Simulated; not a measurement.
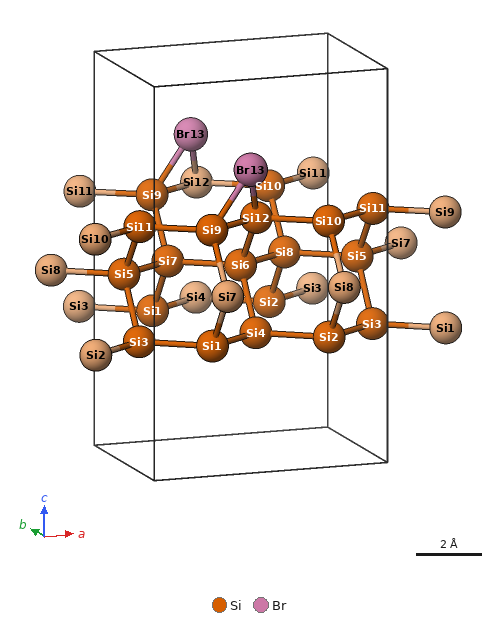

*The structure (ball-and-stick view of the cell of the calculation, with the vacuum cut short, seen slightly off an axis; neighbours outside the cell are drawn fainter; atoms are numbered from 1 in the order of the input). An atom can appear more than once, as a periodic image.*

Near neighbours in the periodic cell (some may lie outside the picture): Si has 3 Si at 2.29 to 2.35 Å; Si has 4 Si at 2.31 to 2.32 Å; Si has 1 Br at 2.23 to 2.30 Å and 3 Si at 2.29 to 2.31 Å; Br has 2 Si at 2.23 to 2.30 Å.

Run report: Si$_{12}$Br, single-point calculation (part 1 of 3)

Si$_{12}$Br (slab, 13 atoms in the cell), computed with DFT PBEsol, scalar-relativistic, plane waves, PAW, PAW set soft_1, spin-polarised.

The structure derives from an entry of the Crystallography Open Database. Figures and captions count atoms from 1; the log counts them from 0 in places.

Log:
```
Warning: [file] the record states the generating functional pbe (its physics header spells it `PBE`), which answers neither for hamiltonian.xc's functional nor for the pbesol family's — results may be inconsistent (PPs are generated against a specific XC)
Warning: [file] the record states the generating functional pbe (its physics header spells it `PBE`), which answers neither for hamiltonian.xc's functional nor for the pbesol family's — results may be inconsistent (PPs are generated against a specific XC)
Engine: dft, aarch64-unknown-linux-gnu
Pseudopotentials: kind: paw
Pseudopotential: Si, paw, valence charge 4, recommended cutoff 420 eV (normal), [file]
Pseudopotential: Br, paw, valence charge 7, recommended cutoff 420 eV (normal), [file]
Functional definition: PBEsol
  exchange = pbesol_x
  correlation = pbesol_c
Crystal: 13 atoms, lattice volume = 862.478 Å³
Basis set: ecut = 420 eV, 16819 PW (Γ), exchange–correlation on 108×80×288 points (8 copies of the dense FFT grid, shifted against one another)
Bands: 41, of which v1, the nominal top of the filled ones, is band 28 counted from 1 (27 counted from 0)
Symmetry: 1 space group operations
k-points: 11 of 20 (time reversal used)
Non-local potential: Si, projectors of the file, l = 0: 2, l = 1: 2, l = 2: 1
Non-local potential: Br, projectors of the file, l = 0: 2, l = 1: 2, l = 2: 2
PAW form: soft (Blöchl's): semilocal exchange-correlation on the pseudo side does not see the compensation charge
PAW frozen core: Si, regenerated for the run's functional, and the local potential with it (the file was generated under x = pbe(κ = 0.804, μ = 0.2195149727645171), c = pbe(β = 0.06672455060314922))
PAW frozen core: Br, regenerated for the run's functional, and the local potential with it (the file was generated under x = pbe(κ = 0.804, μ = 0.2195149727645171), c = pbe(β = 0.06672455060314922))
PAW one-centre angular grid: Si, 110 points (default); XC on 64 Gauss nodes
PAW one-centre angular grid: Br, 110 points (default); XC on 64 Gauss nodes
Initial density: superposition of atomic densities (neutral atoms: chi_scale 0, normalization atom)
Starting moments: Σ|m| = 1 μB on 1 of 13 sites
Initial wavefunctions: pseudopotential atomic-orbital guess
Functional: x = pbesol(κ = 0.804, μ = 0.12345679012345678), c = pbesol(β = 0.046)
```

Timing: the PBEsol single point behind this (13 atoms in its input) took 20 min on 2 threads of Arm Neoverse N1, with a peak memory of 1.9 GiB. The command was `dft run input.yaml --threads 2 --pin off --max-ram 6144MiB --backend cpu --events-out ev --progress --plain --runs-dir out`. The host was shared, so the time is rough. The program was a development build.
